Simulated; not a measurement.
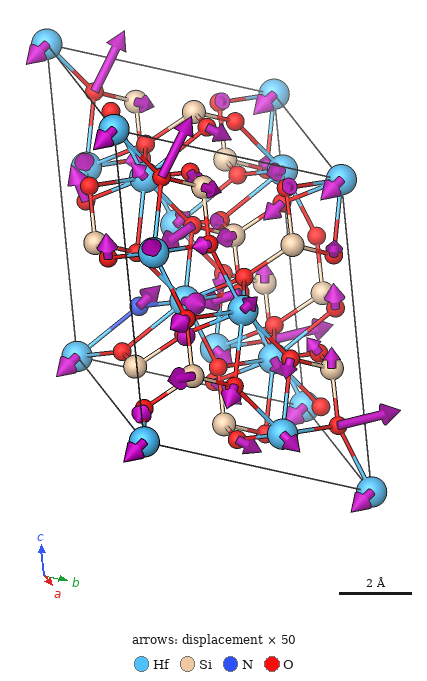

This is a relaxation of a defect cell of composition Hf8Si8NO31 (cell charge +1). The starting structure is drawn; purple arrows show the displacements, magnified 50 times.

Style: ball-and-stick. Shown: the cell of the calculation, slightly off an axis.

Case: N on a O site (h), charge +1, atoms relaxed at the host's cell.

Theory: DFT PBE, scalar-relativistic, plane waves, PAW. (plane-wave cutoff 420 eV; k-point mesh 2 × 2 × 2; occupations gaussian; smearing width 0.01 eV; mesh shifted by (0.5, 0.5, 0.5); no spin polarisation; atoms relaxed in a fixed cell; force threshold 0.025 eV/Å; at most 45 steps)

Question: What did the optimiser do to the structure, and how much energy did it gain?

Answer: The largest moves, 0.039 Å, are those of O atoms. Largest moves by element: O 0.039 Å, Hf 0.025 Å, Si 0.022 Å, N 0.019 Å. The cell stays as it was. Near-neighbour distances that change, for instance: Hf–N 2.272 → 2.308 Å, Hf–O 2.288 → 2.320 Å, Hf–O 2.277 → 2.302 Å, Hf–O 2.280 → 2.255 Å. Bond angles that change, for instance: Hf–O–Si 150.4° → 152.9°. The energy falls by 50.5 meV per cell of the calculation in 4 geometry steps. The largest force component goes from 0.57 to 0.0088 eV/Å.

Limits of the set-up: the cell is charged, on a uniform background, and energies carry no finite-size correction.

Time and hardware: the PBE relaxation behind this (48 atoms in its input) took 79 s (wall time) on 4 threads of Intel Xeon Platinum 8488C (Sapphire Rapids), with a peak memory of 2.3 GiB. The command was `dft run input.yaml --threads 4 --pin off --max-ram 10240MiB --backend cpu --events-out ev --progress --plain --runs-dir out`. The machine was shared, so the time is rough. The program was a development build.
